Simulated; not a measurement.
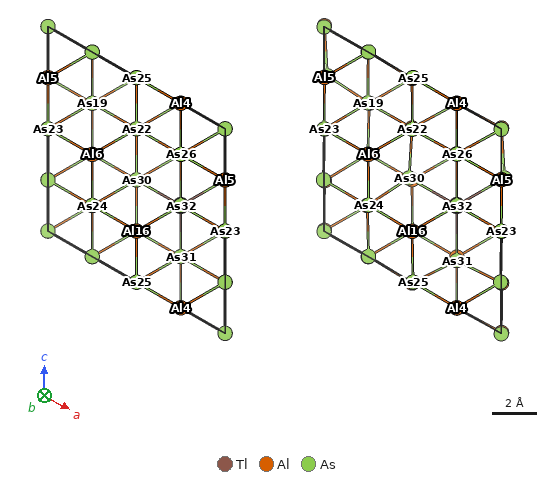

Two geometries of a defect cell of composition Al15TlAs16, drawn at one scale. One is the start of a relaxation, the other its converged end. Style: ball-and-stick. Shown: the cell of the calculation (origin shifted), along the b axis.

Theory: DFT PBE, scalar-relativistic, plane waves, PAW. Settings: plane-wave cutoff 420 eV; k-point mesh 2 × 2 × 2; occupations gaussian; smearing width 0.01 eV; mesh shifted by (0.5, 0.5, 0.5); no spin polarisation; atoms relaxed in a fixed cell; force threshold 0.025 eV/Å; at most 45 steps.

**Which geometry has the lower energy?**

The right one is the relaxed one. Case: Tl on a Al site (a), charge +0, atoms relaxed at the host's cell. The largest moves, 0.19 Å, are those of As atoms. By element the largest moves are As 0.19 Å, Al 0.04 Å. Tl stays in place. The lattice vectors keep their values. Among the contacts that change: As–Tl 2.480 → 2.671 Å, Al–As 2.480 → 2.455 Å. Among the angles between lasting bonds that change: As–Al–As 109.5° → 105.5°, Tl–As–Al 109.5° → 105.8°, Al–As–Al 109.5° → 112.9°. The energy falls by 0.736 eV per cell of the calculation in 2 geometry steps. Largest force component: 1.2 eV/Å at the start, 0.0077 eV/Å at the end. Cost: 9.8 s on 4 threads of AMD EPYC 9R45 96-Core Processor (Zen 5), with other jobs on the host, peak memory 1.7 GiB.
